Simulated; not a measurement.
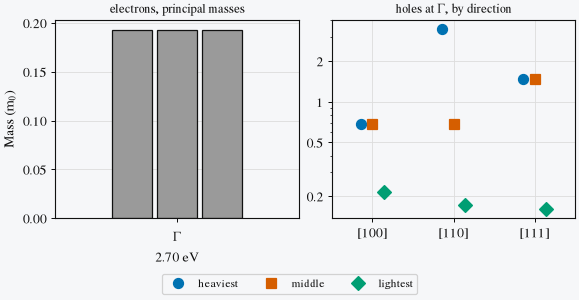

Effective masses at the band extrema of zincblende ZnS, space group F-43m (No. 216), 2 atoms in the primitive cell, in a cell relaxed beforehand (cubic a = 5.389 Å), in units of the free-electron mass, from finite differences of the levels. Left, the three principal masses of each conduction valley, with its energy above the valence top; right, the masses of the bands that meet at the valence top.

Computed with an electronic-structure code: r2SCAN, built-in PAW set, no spin polarisation, no spin-orbit coupling, 8×8×8 k mesh, 500 eV cutoff, fixed occupations.

**What are the masses of the lowest valley?**

It lies at Γ, 2.70 eV above the valence top, and is isotropic with m* = 0.193.

**How do the hole masses depend on direction?**

Along [100] 0.68, 0.68 and 0.214; along [110] 3.44, 0.68 and 0.171; along [111] 1.46, 1.46 and 0.16.

The PAW data sets were made with another functional. LDA, GGA and most meta-GGA functionals understate gaps. Without spin-orbit coupling the bands that meet at the top aren't the heavy and light holes of experiment. An understated gap makes light masses too light.

A run of the calculation behind this (2 atoms in its input) needed 6.4 s of wall time on one thread of Arm Neoverse V1, with a peak memory of 0.36 GiB. Launch command: `dft run input.yaml --threads 1 --pin off --max-ram 3072MiB --backend cpu --events-out ev --progress --plain --runs-dir out`. The host was shared, so the time is rough. The program was a development build.
